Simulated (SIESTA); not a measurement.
## FeS$_{2}$: 6 runs along one coordinate

System: FeS$_{2}$ (12 atoms in the cell).
Method: Kohn-Sham DFT of a periodic cell, PBEsol, PseudoDojo 0.4 standard, converted to PSML, spin-polarised (SIESTA 5.4.2).

The 6 runs differ only in the geometry, by an even scaling of the cell at fixed fractional positions. The structure derives from an entry of the Crystallography Open Database.

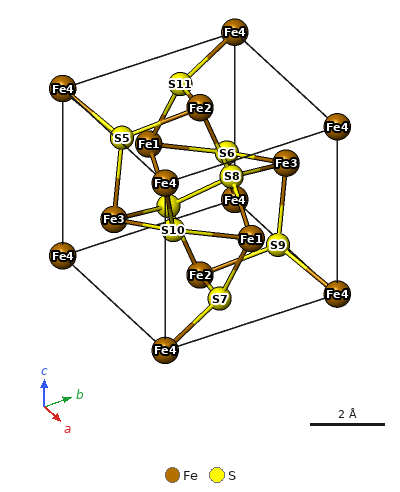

Figure 1. The structure of run 4 (ball-and-stick view of the cell of the calculation, seen at an oblique angle; atoms are numbered from 1 in the order of the input). An atom can appear more than once, as a periodic image.

### Input of run 4
```
SystemName                      FeS2
SystemLabel                     FeS2
NumberOfSpecies                 2
NumberOfAtoms                   12
%block ChemicalSpeciesLabel
  1  26 Fe
  2  16 S
%endblock ChemicalSpeciesLabel

LatticeConstant                 1.0 Ang
%block LatticeVectors
     5.4178000000     0.0000000000     0.0000000000
     0.0000000000     5.4178000000     0.0000000000
     0.0000000000     0.0000000000     5.4178000000
%endblock LatticeVectors
AtomicCoordinatesFormat         Fractional
%block AtomicCoordinatesAndAtomicSpecies
     0.0000000000     0.5000000000     0.5000000000  1  Fe
     0.5000000000     0.5000000000     0.0000000000  1  Fe
     0.5000000000     0.0000000000     0.5000000000  1  Fe
     0.0000000000     0.0000000000     0.0000000000  1  Fe
     0.3848200000     0.1151800000     0.8848200000  2  S
     0.1151800000     0.8848200000     0.3848200000  2  S
     0.8848200000     0.3848200000     0.1151800000  2  S
     0.6151800000     0.6151800000     0.6151800000  2  S
     0.6151800000     0.8848200000     0.1151800000  2  S
     0.8848200000     0.1151800000     0.6151800000  2  S
     0.1151800000     0.6151800000     0.8848200000  2  S
     0.3848200000     0.3848200000     0.3848200000  2  S
%endblock AtomicCoordinatesAndAtomicSpecies

%block kgrid.MonkhorstPack
    4   0   0  0.0
    0   4   0  0.0
    0   0   4  0.0
%endblock kgrid.MonkhorstPack
XC.Functional                   GGA
XC.Authors                      PBEsol
PAO.BasisSize                   DZP
PAO.EnergyShift                 0.003 Ry
Mesh.Cutoff                     800 Ry
Spin                            polarized
%block DM.InitSpin
    1   3.000
    2   3.000
    3   3.000
    4   3.000
    5   0.000
    6   0.000
    7   0.000
    8   0.000
    9   0.000
   10   0.000
   11   0.000
   12   0.000
%endblock DM.InitSpin
OccupationFunction              FD
ElectronicTemperature           0.05 eV
MaxSCFIterations                200
SCF.MustConverge                false
SCF.Mixer.Method                Pulay
SCF.Mixer.Weight                0.1
SCF.Mixer.History               10
SCF.DM.Tolerance                5.0e-05
SCF.H.Tolerance                 1.0e-03 eV
WriteForces                     true
Charge.Mulliken                 end
%block PAO.Basis
  Fe 5
  n=3 0 2
    2.625 0.000
  n=4 0 2
    7.520 0.000
  n=3 1 2
    2.943 0.000
  n=4 1 1
    7.520
  n=3 2 2
    4.859 0.000
%endblock PAO.Basis
```

Command:
```bash
siesta FeS2.fdf > FeS2.out 2>&1
```

Lattice vectors (Å) and fractional positions of run 4:
```
   5.417800    0.000000    0.000000
   0.000000    5.417800    0.000000
   0.000000    0.000000    5.417800
Fe  0.000000  0.500000  0.500000
Fe  0.500000  0.500000  0.000000
Fe  0.500000  0.000000  0.500000
Fe  0.000000  0.000000  0.000000
S   0.384820  0.115180  0.884820
S   0.115180  0.884820  0.384820
S   0.884820  0.384820  0.115180
S   0.615180  0.615180  0.615180
S   0.615180  0.884820  0.115180
S   0.884820  0.115180  0.615180
S   0.115180  0.615180  0.884820
S   0.384820  0.384820  0.384820
```

Run 3 differs from it as follows:
```diff
-     5.4178000000     0.0000000000     0.0000000000
-     0.0000000000     5.4178000000     0.0000000000
-     0.0000000000     0.0000000000     5.4178000000
+     5.3814378306     0.0000000000     0.0000000000
+     0.0000000000     5.3814378306     0.0000000000
+     0.0000000000     0.0000000000     5.3814378306
```

### Results, with one run withheld

```tsv
run	volume per atom (Å³)	free energy per atom, from the lowest run given (meV)	pressure (GPa)	gap on the mesh (eV)
1	12.457	4.58	4.79	0.55
2	12.722	0.00	0.83	0.55
3	12.987	?	?	?
4	13.252	9.18	−6.05	0.54
5	13.517	21.64	−8.93	0.54
6	13.782	38.52	−11.43	0.54
```

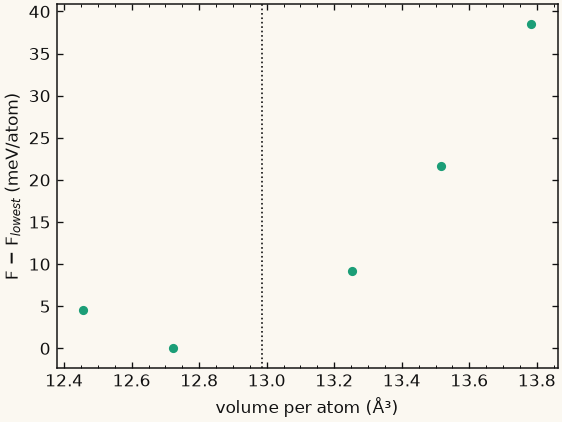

Figure 2. Free energy per atom of the runs given; the dotted line marks run 3.

What should run 3 give?

A cubic polynomial in V^(−2/3) (the Birch–Murnaghan form), fitted to the 5 runs given, misses them by at most 0.01 meV per atom. With x = V^(−2/3) − 0.17967 Å⁻², it reads F = 5.1332 − 3173.4 x + 4.7475e+05 x² + 9.5568e+05 x³ (meV per atom). At run 3 it gives 1.77 meV per atom, and the run itself gives 1.76. The slope of the fit gives a pressure −dF/dV of −2.85 GPa there, and the run prints −2.87 GPa. The fit has its minimum at 12.776 Å³ per atom, where V d²F/dV² gives 181 GPa. Cell shape and fractional positions are held, so this is the stiffness under even scaling; the relaxed bulk modulus wasn't computed.

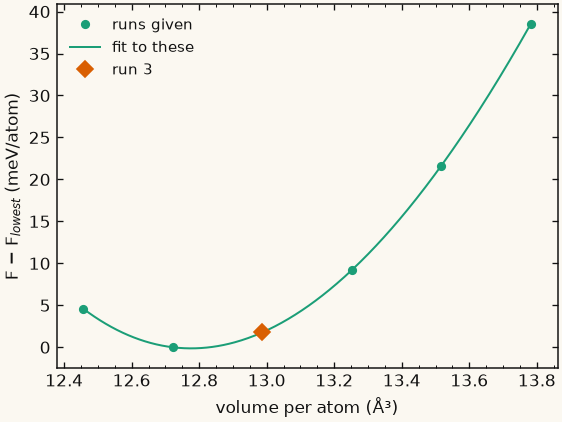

Figure 3. The fit and the withheld run.

### Some lines of the output (run 3)
```
[...]
outcell: Cell volume (Ang**3)        :    155.8458
stepf: Fermi-Dirac step function
siesta: Etot    =    -16021.124178
siesta: FreeEng =    -16021.262401
        iscf     Eharris(eV)        E_KS(eV)     FreeEng(eV)     dDmax    Ef(eV) dHmax(eV)
siesta: E_KS(eV) =           -16032.7834
siesta: E_KS - E_eggbox =    -16032.7834
siesta: Etot    =    -16032.783381
siesta: FreeEng =    -16032.783942
siesta:         Fermi =      -4.999643
siesta: Cell volume =        155.845757 Ang**3
    Orbital volume contribution        =           8.235858 eV
```

Notes: Points of doubt noted for this run: mulliken charges of long orbitals. Semilocal DFT without U tends to delocalise the d electrons of such compounds and to underestimate the gap. With a small basis of atomic orbitals these values can differ much from converged plane-wave results.

Timing: 6 timed runs behind this (PBEsol single point; inputs of 12 atoms) needed 5.2 to 6.2 min of wall time each (median 5.9 min), on one thread of Intel Xeon 6975P-C (Granite Rapids). The hosts were shared with other jobs.
